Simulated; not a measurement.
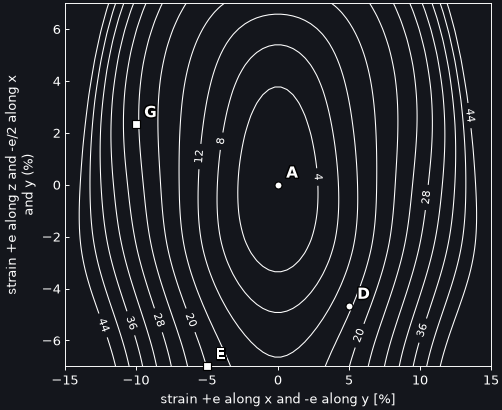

Bi (Im-3m, No. 229; 1 atom in the cell). The energy is mapped over two homogeneous strains (x, y and z along the cube axes). Coordinates scanned: (1) strain +e along x and -e along y; (2) strain +e along z and -e/2 along x and y. Nothing is relaxed (symmetry fixes all fractional coordinates). The scan uses a 7 × 7 grid; 28 points were computed and 21 follow by symmetry. Points are written as (first, second). Energies are in meV/atom, from the lowest grid point. Computed with DFT PBEsol+D3(BJ), scalar-relativistic, plane waves, PAW. Settings: cutoff 420 eV, k-mesh 16×16×16, gaussian smearing 0.15 eV, no spin polarisation.

Drawn: contour lines labelled in meV/atom (none above 44), lettered points. Between grid points the surface is interpolated.

**Is G the lowest point of the computed grid?**

No. G lies 24.7 meV/atom above the lowest grid point, which is at (0 %, 0.00 %).

**Rank the lettered points by energy, lowest first.**

A (0.0 meV/atom), D (15.3 meV/atom), E (19.9 meV/atom), G (24.7 meV/atom).

**What kind of point is each of A, D, G: minimum, saddle, maximum or slope?**

A: minimum; D: on a slope; G: on a slope. (In these two coordinates alone; a stationary point may lie a little off the grid point.)

Time and hardware: the run behind this needed 7.4 min on one thread of Arm Neoverse N1. Launch command: `dft run input.yaml --threads 1 --pin off --max-ram 2048MiB --backend cpu --events-out ev --progress --plain --runs-dir out`. The host was shared, and the program was a development build.
